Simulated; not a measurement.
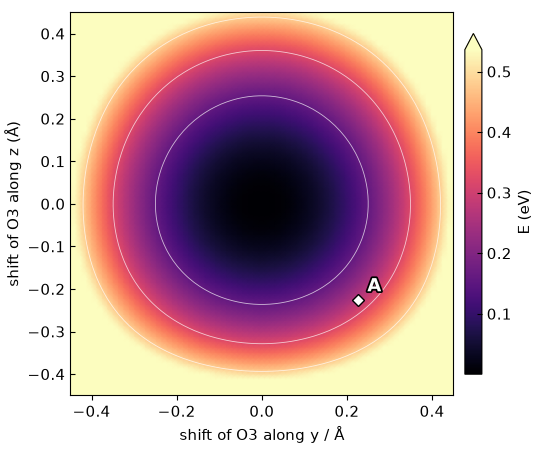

BaTiO₃ (Amm2, No. 38; 5 atoms in the cell). Atom O3 is moved over a plane while all other atoms and the cell stay fixed (its periodic images move with it) (x along [1 0 0], y along [0 1 0], z along [0 0 1] of the conventional cell). Coordinates scanned: (1) shift of O3 along y; (2) shift of O3 along z. Grid: 5 × 5 points; 15 points were computed and 10 follow by symmetry. Points are written as (first, second). Energies: eV per cell, counted from the lowest grid point. All numbers below come from DFT PBE+U, scalar-relativistic, plane waves, PAW. Settings: cutoff 420 eV, k-mesh 6×6×6, gaussian smearing 0.05 eV, U_eff Ti 4 eV, no spin polarisation.

Drawn: a smooth colour map with a few white contour lines, one colour for all values above the top of the scale, the point A. Between grid points the surface is interpolated.

Question: Which way does the force act at A, and how strong is it?

Answer: A, at (0.225 Å, −0.225 Å), is not a stationary point. The computed force is 1.8 eV/Å in the plane, pointing up and left in the picture (components −1.1 and 1.3 eV/Å).
